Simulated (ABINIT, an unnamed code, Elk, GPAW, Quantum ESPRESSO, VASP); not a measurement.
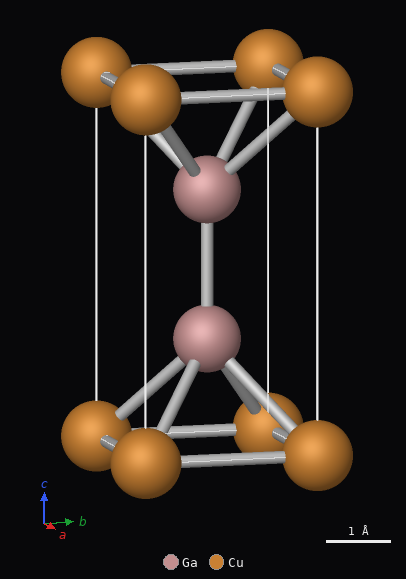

Ga₂Cu, space group P4/mmm (No. 123), a = 2.830 Å, b = 2.830 Å, c = 5.839 Å, α = 90.00°, β = 90.00°, γ = 90.00° (15.59 Å³/atom). The figure gives a ball-and-stick picture of the atoms, viewed slightly off an axis. The edges of the conventional unit cell are marked. The cell is a structure as deposited in the Crystallography Open Database.

The cell was scaled uniformly, at fixed shape and fractional positions, in six programs or potential sets. Alike in all runs: functional PBE; k mesh 9 × 9 × 5 on the run's cell of 3 atoms; occupations fermi-dirac, width 0.05 eV; no spin polarisation; no spin-orbit coupling.

Energies from ABINIT (JTH PAW PBE v2.0):

```tsv
volume (Å³/atom)	E − E(lowest point) (meV/atom)
14.653	26.01
14.964	13.37
15.276	5.13
15.588	0.82
15.900	0.00
16.212	2.31
16.523	7.37
```

Question: Fit a third-order Birch-Murnaghan equation of state to these points.

Answer: V0 = 15.82 Å³/atom, B0 = 83.5 GPa and B0′ = 4.9. V0 lies 1.5 % above the volume of the cell as given.

The same fit in all programs:

| program | V0 (Å³/atom) | B0 (GPa) | B0′ |
| --- | --- | --- | --- |
| ABINIT (JTH PAW PBE v2.0) | 15.82 | 83.5 | 4.9 |
| GPAW (PAW data 1.2.1) | 15.97 | 84.2 | 4.8 |
| Elk (all-electron) | ? | ? | ? |
| Quantum ESPRESSO (SSSP 1.3 efficiency) | 15.83 | 83.8 | 4.8 |
| VASP (PBE potentials, release 64 Ga_d, Cu) | 15.88 | 82.9 | 4.7 |
| unnamed-code LAPW (all-electron) | 15.82 | 83.6 | 4.8 |

Question: What does Elk (all-electron) give?

Answer: V0 = 15.82 Å³/atom, B0 = 83.7 GPa and B0′ = 4.8. The other rows span 15.82 to 15.97 Å³/atom and 82.9 to 84.2 GPa.

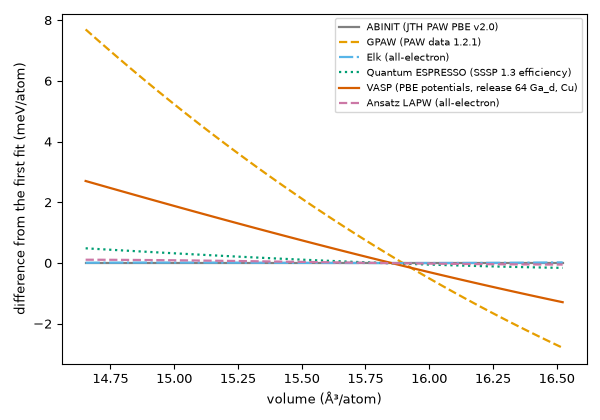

Each fitted curve, counted from its own minimum, less that of ABINIT (JTH PAW PBE v2.0). With one functional throughout, the spread comes from potentials, basis sets and numerical settings; B0′ is uncertain by a few tenths over so narrow a range.

Caveat: the cell was scaled at fixed shape and fractional positions, which overstates the stiffness of a crystal with free parameters, most of all of layers and chains.

Time and hardware:

- ABINIT: 1 thread of an Arm Neoverse V1, started by `abinit run.abi > log 2>&1`.
- GPAW: 1 thread of an AMD EPYC 9R14 (Zen 4), started by `OMP_NUM_THREADS=1 python run.py`.
- Elk: 4 threads of an Arm Neoverse V2, started by `OMP_NUM_THREADS=4 elk`.
- Quantum ESPRESSO: 1 thread of an Arm Neoverse V1, started by `OMP_NUM_THREADS=1 pw.x -in pw.in > pw.out`.
- VASP: 1 core of an AMD EPYC 9R45 (Zen 5), started by `mpirun -np 1 vasp_std > vasp.out`.
- unnamed code: 5.6 min of wall time on 2 threads of an Intel Xeon at 2.5 GHz (Skylake/Cascade Lake).

Timed once on a shared host, so it is rough. Covers the whole scan over volumes. The unnamed code was a development build. Quantum ESPRESSO was version 7.5.
